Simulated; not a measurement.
## Energy of MgSe along an even scaling of the cell

System: MgSe (Fm-3m, 2 atoms in the cell).
Method: DFT, PBEsol, PAW with the program's default frozen-core files, scalar-relativistic; elastic constants from stresses of strained cells, no spin polarisation.

The 7 runs differ only in the geometry, by an even scaling of the cell at fixed fractional positions. The structure derives from an entry of the Crystallography Open Database.

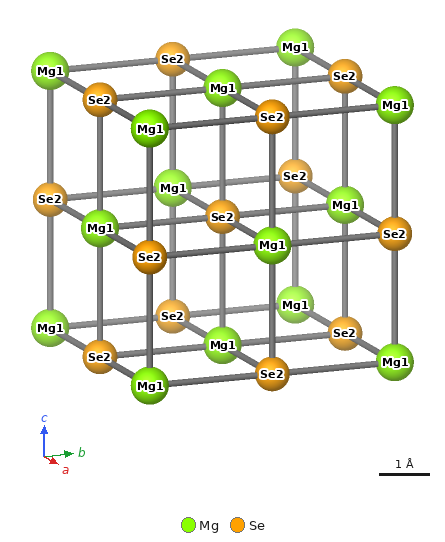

Figure 1. The structure of run 4 (ball-and-stick view of the cell 4 times as large as that of the calculation, set on its symmetry axes, seen slightly off an axis; atoms are numbered from 1 in the order of the input).

### Input of run 4
```yaml
crystal:
  lattice:
    - [0.0, 2.67526667974, 2.67526667974]
    - [2.67526667974, 0.0, 2.67526667974]
    - [2.67526667974, 2.67526667974, 0.0]
  atoms:
    - { symbol: Mg, position: [0.0, 0.0, 0.0] }
    - { symbol: Se, position: [0.5, 0.5, 0.5] }
kpoints:
  mp_grid: { grid: [8, 8, 8] }
scf:
  occupations: { method: fixed }
hamiltonian:
  xc: pbesol
  pseudopotentials: { kind: paw }
elastic:
  mode: relaxed_ion
  stencil: two_point
  amplitude: 0.005
```

Command:
```bash
dft run input.yaml --threads 1 --pin off --max-ram 3072MiB --backend cpu --events-out ev --progress --plain --runs-dir out
```

Run 2 differs from it as follows:
```diff
-    - [0.0, 2.67526667974, 2.67526667974]
-    - [2.67526667974, 0.0, 2.67526667974]
-    - [2.67526667974, 2.67526667974, 0.0]
+    - [0.0, 2.61769658079, 2.61769658079]
+    - [2.61769658079, 0.0, 2.61769658079]
+    - [2.61769658079, 2.61769658079, 0.0]
```

### Results, with one run withheld

```tsv
run	volume per atom (Å³)	free energy per atom, from the lowest run given (meV)	pressure (GPa)	gap on the mesh (eV)
1	17.155	125.07	14.99	2.03
2	17.937	?	?	?
3	18.499	34.91	6.97	1.91
4	19.147	12.91	4.00	1.86
5	19.660	3.43	1.97	1.82
6	19.933	0.91	0.99	1.80
7	20.246	0.00	−0.05	1.77
```

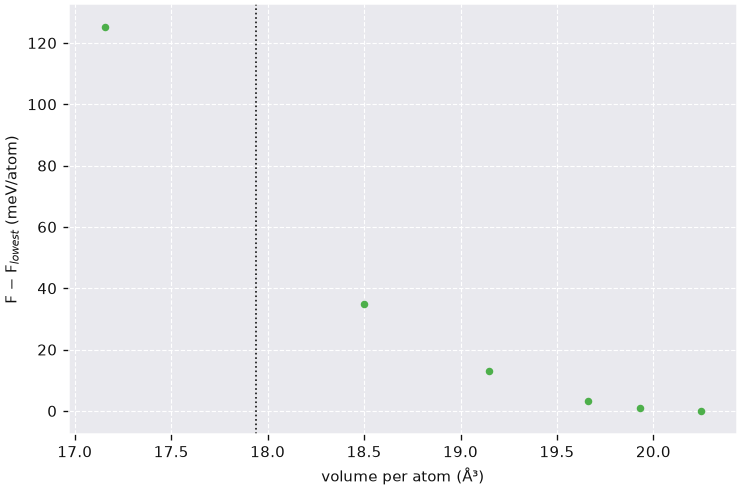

Figure 2. Free energy per atom of the runs given; the dotted line marks run 2.

Fit the runs given and predict run 2.

A cubic polynomial in V^(−2/3) (the Birch–Murnaghan form), fitted to the 6 runs given, misses them by under 0.01 meV per atom. With x = V^(−2/3) − 0.14016 Å⁻², it reads F = 15.248 + 5572.4 x + 5.1018e+05 x² + 2.2048e+05 x³ (meV per atom). At run 2 it gives 64.51 meV per atom, and the run itself gives 64.51. The slope of the fit gives a pressure −dF/dV of 9.98 GPa there, and the run prints 9.98 GPa. The fit has its minimum at 20.232 Å³ per atom, where V d²F/dV² gives 64.7 GPa: the bulk modulus at this level, since symmetry fixes the shape and the positions. The gap on the mesh goes, without turning, from 2.03 eV in run 1 to 1.77 eV in run 7; run 2 has 1.96 eV. These are gaps of this functional on this mesh, which can miss the band edges; they aren't the measured gap.

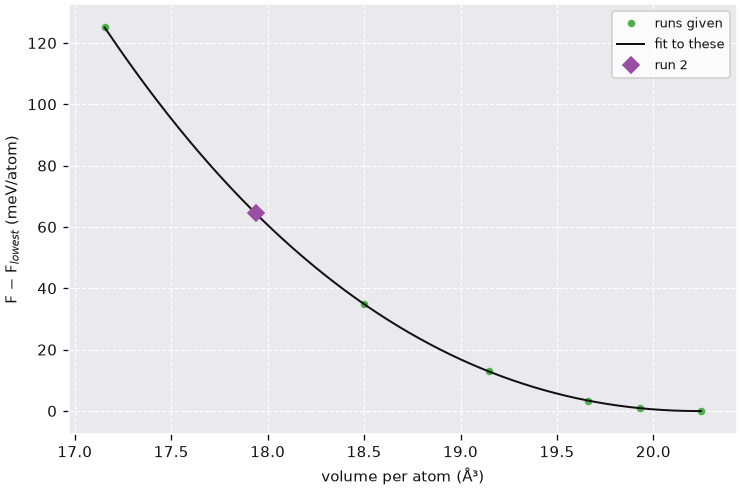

Figure 3. The fit and the withheld run.

### Output, shortened to warnings, some set-up lines, iterations and results (run 2)
```
Basis set: ecut = 420 eV, 725 PW (Γ), exchange–correlation on 50×50×50 points (8 copies of the dense FFT grid, shifted against one another)
Symmetry: 48 space group operations
k-points: 29 of 512
Initial density: superposition of atomic densities (neutral atoms: chi_scale 0, normalization atom), corrected by the library's trained network
[...]
SCF iter   1: F=—  HF=-7338.656421 eV  |F-HF|=—  |Δ(HF+E_count)|=         —  Δρ=2.78e-3  dr2=2.67e-3  ethr=1.77e-3  ⟨swp⟩=4.9  Hψ=2116  notcnv=0  defer=50
SCF iter   2: F=—  HF=-7338.654844 eV  |F-HF|=—  |Δ(HF+E_count)|=   1.58e-3  Δρ=1.23e-3  dr2=3.38e-4  ethr=1.03e-5  ⟨swp⟩=3.0  Hψ=1071  notcnv=0  defer=53
SCF iter   3: F=—  HF=-7338.654825 eV  |F-HF|=—  |Δ(HF+E_count)|=   1.82e-5  Δρ=2.93e-4  dr2=1.54e-5  ethr=1.30e-6  ⟨swp⟩=2.0  Hψ=781  notcnv=0  defer=45
SCF iter   4: F=—  HF=-7338.654829 eV  |F-HF|=—  |Δ(HF+E_count)|=   3.64e-6  Δρ=8.22e-5  dr2=1.08e-6  ethr=5.93e-8  ⟨swp⟩=2.3  Hψ=650  notcnv=0  defer=3
SCF iter   5: F=—  HF=-7338.654831 eV  |F-HF|=—  |Δ(HF+E_count)|=   1.47e-6  Δρ=7.24e-6  dr2=2.91e-8  ethr=4.15e-9  ⟨swp⟩=1.9  Hψ=567  notcnv=0
[... 30 lines ...]
SCF iter   3: F=—  HF=-7338.654681 eV  |F-HF|=—  |Δ(HF+E_count)|=   3.18e-6  Δρ=4.99e-7  dr2=3.74e-11  ethr=1.26e-10  ⟨swp⟩=2.0  Hψ=1773  notcnv=0  defer=98
SCF iter   4: F=—  HF=-7338.654681 eV  |F-HF|=—  |Δ(HF+E_count)|=  2.36e-11  Δρ=1.46e-7  dr2=4.43e-12  ethr=1.44e-13 (applied; sched 1.00e-12)  ⟨swp⟩=2.0  Hψ=2850  notcnv=0  …
SCF iter   5: F=—  HF=-7338.654681 eV  |F-HF|=—  |Δ(HF+E_count)|=  1.82e-12  Δρ=5.20e-8  dr2=1.05e-12  ethr=1.70e-14 (applied; sched 1.00e-12)  ⟨swp⟩=2.0  Hψ=2850  notcnv=0  …
SCF iter   6: F=-7338.654681 eV  HF=-7338.654681 eV  |F-HF|=9.09e-13  |Δ(HF+E_count)|=    0.00e0  Δρ=8.97e-9  dr2=1.20e-14  ethr=1.00e-12  ⟨swp⟩=3.0  Hψ=6689  notcnv=0
SCF 5 converged in 6 iterations: F = -7338.654681 eV  dr2 = 1.20e-14
SCF converged after 8 iterations
Free energy (F): -7338.654831 eV
Harris-Foulkes:  -7338.654831 eV  (|F-HF|=2.73e-12)
Internal energy: -7338.654831 eV  (E = F + TS)
E sigma→0 (E₀):  -7338.654831 eV
Fermi energy:    9.349651 eV
--- Per-component energies (eV) ---
  E_band       = -661.456203
  E_kinetic    = 200.207193
  E_local      = -3651.630629  (includes V_loc(G=0)·N_el)
  E_nonlocal   = -498.156163
  E_hartree    = 1617.125913
  E_xc         = -135.197029
  E_vxc        = -139.506657  (∫ρ·V_xc dr)
  E_paw        = -2147.860561  (= ΣΔE_a)
  E_vpaw       = 193.378805  (= ΣTr[D̂ρ^β])
  E_aug_tail   = -0.000582  (compensation charges beyond the density's cutoff)
  E_ewald      = -2724.210285
  E_core_change = 1.067313  (= ΣΔE_core)
  E_smearing   = -0.000000  (= −TS)
  E_closure    = 0.000000  (closes the sum)
  Σ components = -7338.654831   (vs F -7338.654831, Δ=0.00e0)
--- Forces (eV/Å), atoms counted from 1 ---
  atom   1  Mg    -0.00000000     0.00000000    -0.00000000
  atom   2  Se    -0.00000000     0.00000000     0.00000000
  max |Σ_I F_I| component: 1.74e-30 eV/Å
--- Stress (GPa, compression-positive) ---
        9.982040       0.000000      -0.000000
       -0.000000       9.982040      -0.000000
        0.000000       0.000000       9.982040
  P = ⅓ Tr σ = 9.9820 GPa (99.820 kbar)
--- Elastic constants: 2 strain directions × 2 members + reference (group order 48) ---
  dense FFT box of the reference and of every strained cell: 25×25×25
  strains applied: 11, 23; error gains: componentwise 1.00 (the most a stress slope's error grows in a printed constant), spectral 1.73 (1 for all six strains in a standard setting)
  C = ∂σ_k/∂η_j (tension-positive GPa; Voigt order 11 22 33 23 13 12):
       213.432     48.432     48.432     -0.000      0.000      0.000
        48.432    213.432     48.432      0.000     -0.000     -0.000
        48.432     48.432    213.432      0.000     -0.000     -0.000
        -0.000      0.000      0.000     49.084      0.000     -0.000
         0.000     -0.000      0.000     -0.000     49.084      0.000
         0.000     -0.000     -0.000     -0.000     -0.000     49.084
  reference stress σ⁰ (GPa):     -9.982     -9.982     -9.982      0.000     -0.000      0.000
  C* (energy form; C + prestress term) asymmetry max|C*_kj − C*_jk| = 1.421e-14 GPa — a small one proves nothing (zero by symmetry where the batch's group is 432, −43m or m−3m); a large one is finite-difference/SCF noise where every solve meets its electron count
  moduli (Voigt/Reuss/Hill, GPa): K = 103.43/103.43/103.43   G = 62.45/58.57/60.51   E = 151.91   ν = 0.255
  mechanically stable: yes (min eigenvalue of sym C = 49.08 GPa)
[...]
```

Run times: 7 timed runs behind this (PBEsol elastic-constant; inputs of 2 atoms) needed 5.5 to 6.4 s of wall time each (median 6.2 s), on one thread of Intel Xeon 6975P-C (Granite Rapids). The hosts were shared with other jobs. The program was a development build.
